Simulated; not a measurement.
# SiRu (P2_13): notebook

Runs on SiRu. Level: r2SCAN. Tasks: single point, equation of state.

All numbers are computed with an electronic-structure code; they aren't measurements. Logs are shortened: lines on timing, memory, paths and dates and some standing lists are left out, and cuts for length are marked.

**1. Starting point**

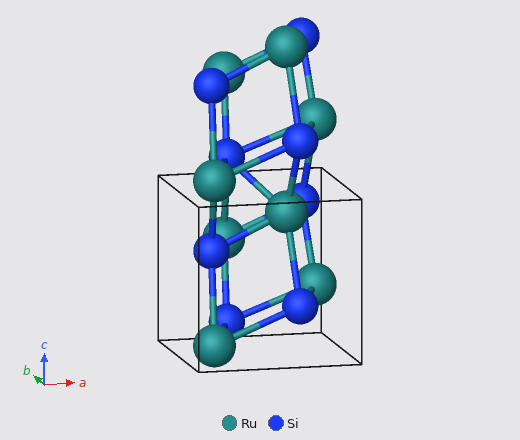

The structure, seen slightly off an axis (ruthenium teal, silicon blue).

The cell comes from a database or a generator and needn't be the stable form of this composition.

**2. Single point, r2SCAN, 12.27 Å³/atom (volume scaled by 0.94)**

Contents of input.yaml:

```yaml
crystal:
  lattice:
    - [4.6124746258, 0.0, 0.0]
    - [0.0, 4.6124746258, 0.0]
    - [0.0, 0.0, 4.6124746258]
  atoms:
    - { symbol: Ru, position: [0.12940551, 0.12940551, 0.12940551] }
    - { symbol: Ru, position: [0.37059449, 0.87059449, 0.62940551] }
    - { symbol: Ru, position: [0.62940551, 0.37059449, 0.87059449] }
    - { symbol: Ru, position: [0.87059449, 0.62940551, 0.37059449] }
    - { symbol: Si, position: [0.83757773, 0.83757773, 0.83757773] }
    - { symbol: Si, position: [0.66242227, 0.16242227, 0.33757773] }
    - { symbol: Si, position: [0.33757773, 0.66242227, 0.16242227] }
    - { symbol: Si, position: [0.16242227, 0.33757773, 0.66242227] }
hamiltonian:
  xc: r2scan
  pseudopotentials: { kind: paw }
kpoints:
  mp_grid: { grid: [6, 6, 6] }
scf:
  occupations: { method: fermi_dirac, width: 0.05 }
output:
  forces: true
  stress: true
  eigenvalues: true
```

Potentials or basis: built-in PAW.

Started as:

```
dft run input.yaml --threads 4 --pin off --max-ram 11264MiB --backend cpu --events-out ev --progress --plain --runs-dir out
```

What it wrote:

```text
Warning: RAYON_NUM_THREADS=4 ignored (pool sized by the plan → 4); use --threads N
Engine: dft, aarch64-unknown-linux-gnu
Pseudopotentials: kind: paw
Pseudopotential: Ru, paw, valence charge 16, recommended cutoff 500 eV (meta_gga), Ru.paw
Pseudopotential: Si, paw, valence charge 4, recommended cutoff 500 eV (meta_gga), Si.paw
Functional definition: r2SCAN
  parameter k0 = 0.174
  parameter k1 = 0.065
  parameter a1 = 4.9479
  exchange = r2scan_x(k0 = k0, k1 = k1, a1 = a1)
  correlation = r2scan_c
Crystal: 8 atoms, lattice volume = 98.130 Å³
Basis set: ecut = 500 eV, 2517 PW (Γ), exchange–correlation on 144×144×144 points (64 copies of the dense FFT grid, shifted against one another)
Bands: 48, of which v1, the nominal top of the filled ones, is band 40 counted from 1 (39 counted from 0)
Symmetry: 12 space group operations
Space group: P213 (ITA 198), of the structure as read, at distance tolerance 4.6e-5 Å
k-points: 24 of 216 (time reversal used)
Non-local potential: Ru, projectors of the file, l = 0: 3, l = 1: 2, l = 2: 2, l = 3: 1
Non-local potential: Si, projectors of the file, l = 0: 2, l = 1: 2, l = 2: 2
PAW form: soft (Blöchl's): semilocal exchange-correlation on the pseudo side does not see the compensation charge
PAW frozen core: Ru, regenerated for the run's functional (the file was generated under x = pbe(κ = 0.804, μ = 0.2195149727645171), c = pbe(β = 0.06672455060314922))
PAW frozen core: Si, regenerated for the run's functional (the file was generated under x = pbe(κ = 0.804, μ = 0.2195149727645171), c = pbe(β = 0.06672455060314922))
PAW one-centre angular grid: Ru, 590 points (default); XC on 160 Gauss nodes
PAW one-centre angular grid: Si, 302 points (default); XC on 160 Gauss nodes
Initial density: superposition of atomic densities (neutral atoms: chi_scale 0, normalization atom), corrected by the library's trained network
Initial wavefunctions: pseudopotential atomic-orbital guess
Functional: x = r2scan, c = r2scan; τ floored in thin density (d = 2e-4 eV/Å³)
SCF iter   1: F=—  HF=-26123.940958 eV  |F-HF|=—  |Δ(HF+E_count)|=         —  Δρ=1.43e-2  dr2=7.77e-2  dr2_τ=1.40e-1  ethr=1.77e-3  ⟨swp⟩=6.4  Hψ=4431  notcnv=0  defer=2
preconditioner: auto → Resta (q_TF=auto, 2.637 Å⁻¹)  ε∞=12.4  [insulator: Δε(μ)=0.365 eV  Ē_g=7.693 eV  σ=0.050 eV  W_gap=0.95  n_scr=26 (ndim 8)  ℏωp=26.0 eV  f_vac=0.000  D(μ)=0.34/eV (n_scr^D=0)  ε∞_Penn≈12.4]
SCF iter   2: F=—  HF=-26124.049497 eV  |F-HF|=—  |Δ(HF+E_count)|=   1.09e-1  Δρ=8.42e-3  dr2=2.88e-2  dr2_τ=6.75e-4  ethr=9.72e-5  ⟨swp⟩=2.0  Hψ=2071  notcnv=0  defer=41
SCF iter   3: F=—  HF=-26124.052346 eV  |F-HF|=—  |Δ(HF+E_count)|=   2.85e-3  Δρ=1.02e-3  dr2=3.64e-4  dr2_τ=7.68e-5  ethr=3.60e-5  ⟨swp⟩=2.0  Hψ=2222  notcnv=0  defer=41
SCF iter   4: F=—  HF=-26124.052392 eV  |F-HF|=—  |Δ(HF+E_count)|=   4.65e-5  Δρ=2.66e-4  dr2=5.26e-5  dr2_τ=4.89e-6  ethr=4.55e-7  ⟨swp⟩=2.5  Hψ=2217  notcnv=0  defer=41
SCF iter   5: F=—  HF=-26124.052413 eV  |F-HF|=—  |Δ(HF+E_count)|=   2.10e-5  Δρ=8.54e-5  dr2=7.50e-6  dr2_τ=1.11e-6  ethr=6.57e-8  ⟨swp⟩=2.0  Hψ=1719  notcnv=0  defer=41
SCF iter   6: F=—  HF=-26124.052414 eV  |F-HF|=—  |Δ(HF+E_count)|=   1.35e-6  Δρ=3.08e-5  dr2=8.31e-7  dr2_τ=3.20e-8  ethr=9.38e-9  ⟨swp⟩=2.0  Hψ=1751  notcnv=0  defer=41
SCF iter   7: F=-26124.052415 eV  HF=-26124.052415 eV  |F-HF|=4.57e-8  |Δ(HF+E_count)|=   7.14e-7  Δρ=9.23e-6  dr2=5.69e-8  dr2_τ=3.83e-9  ethr=1.25e-10  ⟨swp⟩=10.6  Hψ=5293  notcnv=0
SCF 1 converged in 7 iterations: F = -26124.052415 eV  dr2 = 5.69e-8
SCF converged after 7 iterations
Free energy (F): -26124.052415 eV
Harris-Foulkes:  -26124.052415 eV  (|F-HF|=4.57e-8)
Internal energy: -26124.047853 eV  (E = F + TS)
E sigma→0 (E₀):  -26124.050134 eV
Entropy (-TS):   -0.004563 eV (-0.570 meV/atom)
Fermi energy:    19.620175 eV
--- Per-component energies (eV) ---
  E_band       = -328.607868
  E_kinetic    = 2261.746779
  E_local      = -6762.601044  (includes V_loc(G=0)·N_el)
  E_nonlocal   = 1471.426396
  E_hartree    = 2418.586047
  E_xc         = -960.119729
  E_vxc        = -1293.937033  (∫ρ·V_xc dr)
  E_paw        = -15996.776491  (= ΣΔE_a)
  E_vpaw       = -927.890969  (= ΣTr[D̂ρ^β])
  E_aug_tail   = 0.000477  (compensation charges beyond the density's cutoff)
  E_vtau       = 85.483441  (kinetic-family band-sum trace: ∫τ·v_τ [+ j·A + Jᵃ·Aᵃ] dr)
  E_ewald      = -8554.760734
  E_core_change = -1.549554  (= ΣΔE_core)
  E_smearing   = -0.004563  (= −TS)
  E_closure    = 0.000000  (closes the sum)
  Σ components = -26124.052415   (vs F -26124.052415, Δ=0.00e0)
--- Forces (eV/Å), atoms counted from 1 ---
  atom   1  Ru     0.26353518     0.26353518     0.26353518
  atom   2  Ru    -0.26353518    -0.26353518     0.26353518
  atom   3  Ru     0.26353518    -0.26353518    -0.26353518
  atom   4  Ru    -0.26353518     0.26353518    -0.26353518
  atom   5  Si     0.14326011     0.14326011     0.14326011
  atom   6  Si    -0.14326011    -0.14326011     0.14326011
  atom   7  Si     0.14326011    -0.14326011    -0.14326011
  atom   8  Si    -0.14326011     0.14326011    -0.14326011
  max |Σ_I F_I| component: 1.94e-16 eV/Å
--- Stress (GPa, compression-positive) ---
       17.847546       0.000000       0.000000
        0.000000      17.847546       0.000000
        0.000000       0.000000      17.847546
  P = ⅓ Tr σ = 17.8475 GPa (178.475 kbar)
--- Band table (eV; the first three rows and the last of 24) ---
  k-point 0: bands = ["-55.4738", "-55.4013", "-55.4013", "-55.4013", "-24.9752", "-24.9752", "-24.9752", "-24.8146", "-24.8146", "-24.8146", "-24.7282", "-24.6029", "-24.6029", "-24.5170", "-24.5170", "-24.5170", "5.8466", "10.3606", "10.3606", "10.3606", "13.4124", "13.4124", "13.4124", "14.2479", "14.3711", "14.3711", "14.3711", "15.3255", "15.3255", "15.3506", "15.3506", "15.3506", "16.7468", "16.7468", "16.7468", "18.9132", "18.9132", "18.9132", "19.0815", "19.0815", "20.7841", "20.7841", "20.7841", "23.2219", "23.2219", "23.2219", "24.5803", "24.5803"]
  k-point 1: bands = ["-55.4701", "-55.4130", "-55.4001", "-55.3944", "-25.0056", "-24.9818", "-24.9316", "-24.8543", "-24.8295", "-24.7580", "-24.7386", "-24.6006", "-24.5890", "-24.5269", "-24.5262", "-24.5134", "6.0696", "9.6559", "10.3886", "10.9124", "12.5822", "13.5867", "13.9391", "13.9821", "14.0826", "14.4526", "15.0131", "15.1630", "15.2477", "15.3283", "15.5171", "15.5233", "16.4668", "16.8663", "17.0699", "18.4183", "18.4728", "18.9520", "19.0755", "19.4523", "20.2867", "20.6351", "21.3529", "22.9030", "23.1062", "23.3954", "24.1295", "24.6201"]
  k-point 2: bands = ["-55.4598", "-55.4283", "-55.3971", "-55.3923", "-25.0178", "-24.9975", "-24.8960", "-24.8594", "-24.8564", "-24.7683", "-24.6952", "-24.6031", "-24.5604", "-24.5471", "-24.5383", "-24.5185", "6.7073", "8.7232", "10.5061", "11.0997", "12.2134", "13.3268", "13.9698", "14.0359", "14.2794", "14.5654", "15.0806", "15.2548", "15.3066", "15.3973", "15.8179", "15.9701", "16.4531", "16.8559", "17.0834", "17.5450", "18.2827", "18.6663", "19.1372", "19.4419", "19.9495", "20.2562", "21.8492", "22.7049", "22.7204", "23.3860", "24.1020", "24.8028"]
  k-point 23: bands = ["-55.4193", "-55.4193", "-55.4193", "-55.4193", "-24.9683", "-24.9683", "-24.9683", "-24.9683", "-24.7358", "-24.7358", "-24.7358", "-24.7358", "-24.5127", "-24.5127", "-24.5127", "-24.5127", "9.6907", "9.6907", "9.6907", "9.6907", "12.6436", "12.6436", "12.6436", "12.6436", "14.8318", "14.8318", "14.8318", "14.8318", "14.9484", "14.9484", "14.9484", "14.9484", "17.7543", "17.7543", "17.7543", "17.7543", "18.2275", "18.2275", "18.2275", "18.2275", "20.3746", "20.3746", "20.3746", "20.3746", "24.4032", "24.4032", "24.4032", "24.4032"]
```

Wall time 11 s (4 threads of Arm Neoverse V1, shared host); peak memory 0.57 GiB.

Results:

- Free energy: -26124.0524 eV
- Pressure: 17.8 GPa
- Largest force: 0.456 eV/Å
- Band gap on the k mesh: 0.36 eV, indirect (least direct gap 0.43 eV)

Caveat: the PAW data sets come from PBE, with cores solved anew for the run's functional, which leaves a small shift of forces and pressure.

**3. Single point, r2SCAN, 12.53 Å³/atom (volume scaled by 0.96)**

Changes to input.yaml since step 2:

```diff
@@ -2,5 +2,5 @@
   lattice:
-    - [4.6124746258, 0.0, 0.0]
-    - [0.0, 4.6124746258, 0.0]
-    - [0.0, 0.0, 4.6124746258]
+    - [4.6449579117, 0.0, 0.0]
+    - [0.0, 4.6449579117, 0.0]
+    - [0.0, 0.0, 4.6449579117]
   atoms:
@@ -25 +25,5 @@
   eigenvalues: true
+  write_density: true
+  write_potential: true
+  elf: true
+  volumetric_format: npy
```

Potentials or basis: built-in PAW.

Started as:

```
dft run input.yaml --threads 4 --pin off --max-ram 11264MiB --backend cpu --events-out ev --progress --plain --runs-dir out
```

It took 14 s on 4 threads of Arm Neoverse V1, shared host; peak memory 0.59 GiB.

Results (log left out):

```yaml
Free_energy: -26124.2395 eV
Pressure: 11.0 GPa
Largest_force: 0.286 eV/Å
Band_gap_on_the_k_mesh: 0.36 eV, indirect (least direct gap 0.42 eV)
```

Caveat: the PAW data sets come from PBE, with cores solved anew for the run's functional, which leaves a small shift of forces and pressure.

**4. Single point, r2SCAN, 12.79 Å³/atom (volume scaled by 0.98)**

Changes to input.yaml since step 3:

```diff
@@ -2,5 +2,5 @@
   lattice:
-    - [4.6449579117, 0.0, 0.0]
-    - [0.0, 4.6449579117, 0.0]
-    - [0.0, 0.0, 4.6449579117]
+    - [4.6769931165, 0.0, 0.0]
+    - [0.0, 4.6769931165, 0.0]
+    - [0.0, 0.0, 4.6769931165]
   atoms:
@@ -25,5 +25 @@
   eigenvalues: true
-  write_density: true
-  write_potential: true
-  elf: true
-  volumetric_format: npy
```

Started as:

```
dft run input.yaml --threads 4 --pin off --max-ram 11264MiB --backend cpu --events-out ev --progress --plain --runs-dir out
```

It took 10 s on 4 threads of Arm Neoverse V1, shared host; peak memory 0.57 GiB.

The run converged. Its results:

| Item | Value |
| --- | --- |
| Free energy | -26124.3420 eV |
| Pressure | 4.9 GPa |
| Largest force | 0.129 eV/Å |
| Band gap on the k mesh | 0.36 eV, indirect (least direct gap 0.41 eV) |

Caveat: the PAW data sets come from PBE, with cores solved anew for the run's functional, which leaves a small shift of forces and pressure.

**5. Single point, r2SCAN, 13.05 Å³/atom**

Changes to input.yaml since step 4:

```diff
@@ -2,5 +2,5 @@
   lattice:
-    - [4.6769931165, 0.0, 0.0]
-    - [0.0, 4.6769931165, 0.0]
-    - [0.0, 0.0, 4.6769931165]
+    - [4.70859538, 0.0, 0.0]
+    - [0.0, 4.70859538, 0.0]
+    - [0.0, 0.0, 4.70859538]
   atoms:
```

Started as:

```
dft run input.yaml --threads 4 --pin off --max-ram 11264MiB --backend cpu --events-out ev --progress --plain --runs-dir out
```

Run time: 11 s. Hardware: 4 threads of Arm Neoverse V1, shared host; peak memory 0.58 GiB.

It converged, with:

| Property | Result |
| --- | --- |
| Free energy | -26124.3689 eV |
| Pressure | -0.6 GPa |
| Largest force | 0.018 eV/Å |
| Band gap on the k mesh | 0.35 eV, indirect (least direct gap 0.41 eV) |

Caveat: the PAW data sets come from PBE, with cores solved anew for the run's functional, which leaves a small shift of forces and pressure.

**6. Single point, r2SCAN, 13.31 Å³/atom (volume scaled by 1.02)**

Changes to input.yaml since step 5:

```diff
@@ -2,5 +2,5 @@
   lattice:
-    - [4.70859538, 0.0, 0.0]
-    - [0.0, 4.70859538, 0.0]
-    - [0.0, 0.0, 4.70859538]
+    - [4.7397790396, 0.0, 0.0]
+    - [0.0, 4.7397790396, 0.0]
+    - [0.0, 0.0, 4.7397790396]
   atoms:
```

Potentials or basis: built-in PAW.

Started as:

```
dft run input.yaml --threads 4 --pin off --max-ram 11264MiB --backend cpu --events-out ev --progress --plain --runs-dir out
```

Run time: 12 s. Hardware: 4 threads of Arm Neoverse V1, shared host; peak memory 0.58 GiB.

Results (log left out):

```yaml
Free_energy: -26124.3282 eV
Pressure: -5.5 GPa
Largest_force: 0.153 eV/Å
Band_gap_on_the_k_mesh: 0.35 eV, indirect (least direct gap 0.40 eV)
```

Caveat: the PAW data sets come from PBE, with cores solved anew for the run's functional, which leaves a small shift of forces and pressure.

**7. Single point, r2SCAN, 13.57 Å³/atom (volume scaled by 1.04)**

Changes to input.yaml since step 6:

```diff
@@ -2,5 +2,5 @@
   lattice:
-    - [4.7397790396, 0.0, 0.0]
-    - [0.0, 4.7397790396, 0.0]
-    - [0.0, 0.0, 4.7397790396]
+    - [4.770557688, 0.0, 0.0]
+    - [0.0, 4.770557688, 0.0]
+    - [0.0, 0.0, 4.770557688]
   atoms:
```

Started as:

```
dft run input.yaml --threads 4 --pin off --max-ram 11264MiB --backend cpu --events-out ev --progress --plain --runs-dir out
```

Run time: 11 s. Hardware: 4 threads of Arm Neoverse V1, shared host; peak memory 0.58 GiB.

It converged, with:

```
Free energy            : -26124.2271 eV
Pressure               : -9.9 GPa
Largest force          : 0.279 eV/Å
Band gap on the k mesh : 0.34 eV, indirect (least direct gap 0.40 eV)
```

Caveat: the PAW data sets come from PBE, with cores solved anew for the run's functional, which leaves a small shift of forces and pressure.

**8. Single point, r2SCAN, 13.83 Å³/atom (volume scaled by 1.06)**

Changes to input.yaml since step 7:

```diff
@@ -2,5 +2,5 @@
   lattice:
-    - [4.770557688, 0.0, 0.0]
-    - [0.0, 4.770557688, 0.0]
-    - [0.0, 0.0, 4.770557688]
+    - [4.800944225, 0.0, 0.0]
+    - [0.0, 4.800944225, 0.0]
+    - [0.0, 0.0, 4.800944225]
   atoms:
@@ -25 +25,5 @@
   eigenvalues: true
+  write_density: true
+  write_potential: true
+  elf: true
+  volumetric_format: npy
```

Started as:

```
dft run input.yaml --threads 4 --pin off --max-ram 11264MiB --backend cpu --events-out ev --progress --plain --runs-dir out
```

It took 13 s on 4 threads of Arm Neoverse V1, shared host; peak memory 0.6 GiB.

Results (log left out):

```
Free energy            : -26124.0722 eV
Pressure               : -13.8 GPa
Largest force          : 0.396 eV/Å
Band gap on the k mesh : 0.33 eV, indirect (least direct gap 0.39 eV)
```

Caveat: the PAW data sets come from PBE, with cores solved anew for the run's functional, which leaves a small shift of forces and pressure.

**9. Equation of state, r2SCAN**

Potentials or basis: built-in PAW.

No new run: the results of the series are fitted here.

What came out:

- Equilibrium volume: 13.02 Å³/atom
- Bulk modulus at fixed shape and positions: 262 GPa
- Pressure derivative of the bulk modulus: 4.6

Energy against volume, from the lowest point:
| volume (Å³/atom) | energy (meV/atom) |
| --- | --- |
| 12.266 | 39.56 |
| 12.527 | 16.18 |
| 12.788 | 3.36 |
| 13.049 | 0.00 |
| 13.310 | 5.10 |
| 13.571 | 17.73 |
| 13.832 | 37.09 |

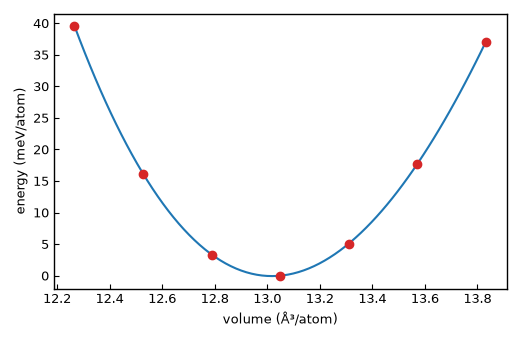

Energy against volume with the fitted curve.

Caveat: the cell was scaled at fixed shape and fractional positions, which overstates the stiffness of a crystal with free parameters, most of all of layers and chains; the PAW data sets were made with another functional, which shifts forces and pressure a little.
